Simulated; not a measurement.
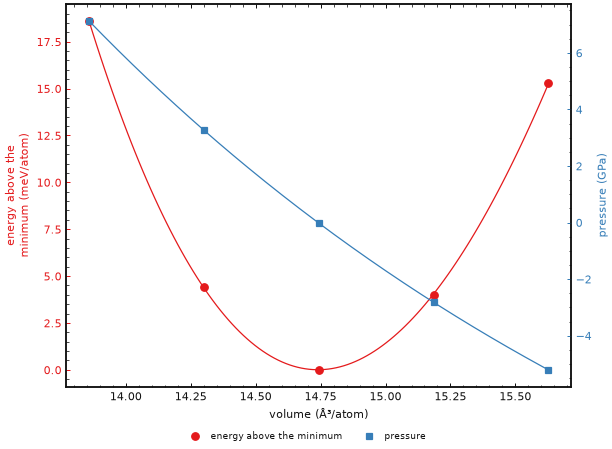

The figure shows the energy above the minimum and pressure against volume for Al₃Cu, space group Pm-3m (No. 221).

Structure:
```
Al Cu
1.0
     3.89235    0.00000    0.00000
     0.00000    3.89235    0.00000
     0.00000    0.00000    3.89235
Al Cu
3 1
Direct
  0.00000 0.50000 0.50000
  0.50000 0.00000 0.50000
  0.50000 0.50000 0.00000
  0.00000 0.00000 0.00000
```

Calculation: third-order Birch-Murnaghan fit to density functional energies at scaled volumes of the given relaxed cell, shape and atoms relaxed at each volume (as far as symmetry leaves them free); energies count from the fitted minimum; plane waves with PAW datasets, Γ-centred k mesh. Level: PBEsol, no spin polarisation.

- wave cutoff: 420 eV
- k mesh: 12×12×12
- occupations: Gaussian
- smearing width: 0.1 eV

> What equilibrium volume and bulk modulus follow from the curve?

A third-order Birch–Murnaghan fit gives V0 = 14.74 Å³/atom, B0 = 101 GPa and B′ = 4.3.

> Read off the course of the pressure.

It falls from 7.13 GPa at volume 13.858 Å³/atom to −5.21 GPa at 15.627 Å³/atom, and changes sign near 14.74 Å³/atom.

The computed values:

```
volume (Å³/atom)  energy above the minimum (meV/atom)  pressure (GPa)
          13.858                                 18.6            7.13
          14.300                                  4.4            3.27
          14.743                                  0.0           -0.02
          15.185                                  4.0           -2.82
          15.627                                 15.3           -5.21
```

Wall times with 4 atoms in the input, where recorded: PBEsol single point (4 runs), 2.3 to 3.1 s each on one thread of Intel Xeon 6975P-C (Granite Rapids); PBEsol cell relaxation, 8.3 s on one thread of AMD EPYC 9R45 (Zen 5). Launch command: `dft run input.yaml --threads 1 --pin off --max-ram 2560MiB --backend cpu --events-out ev --progress --plain --runs-dir out`. This isn't a like-for-like benchmark. The hosts were shared, so the times are rough. The program was a development build.
